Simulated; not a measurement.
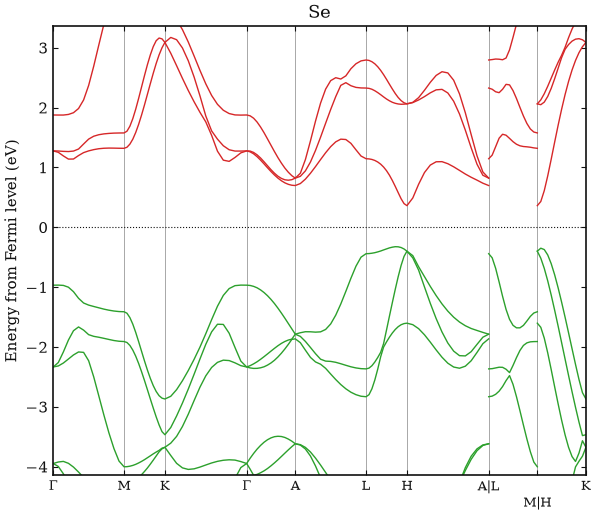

Band structure of Se, space group P3_221, 3 atoms in the cell. Computed with an electronic-structure code: DFT r2SCAN, scalar-relativistic, plane waves, PAW, no spin polarisation, 12×12×8 k mesh, 500 eV cutoff, Gaussian smearing of 0.02 eV. Energies are counted from the Fermi level.

The material is gapped. The gap along this path is 0.69 eV and indirect, from the valence-band top between L and H to the conduction-band bottom at H; the smallest direct gap is 0.76 eV, between L and H. The top valence band spans 2.5 eV and the lowest conduction band 2.7 eV. The direct gaps are 2.73 eV at M, 0.76 eV at H and 1.59 eV at L.

The atoms aren't at rest in this cell (largest force 0.4 eV/Å), so the relaxed material can differ.

Cost: the r2SCAN single point behind this (3 atoms in its input) took 3.1 min on one thread (processor not recorded). The program was a development build.
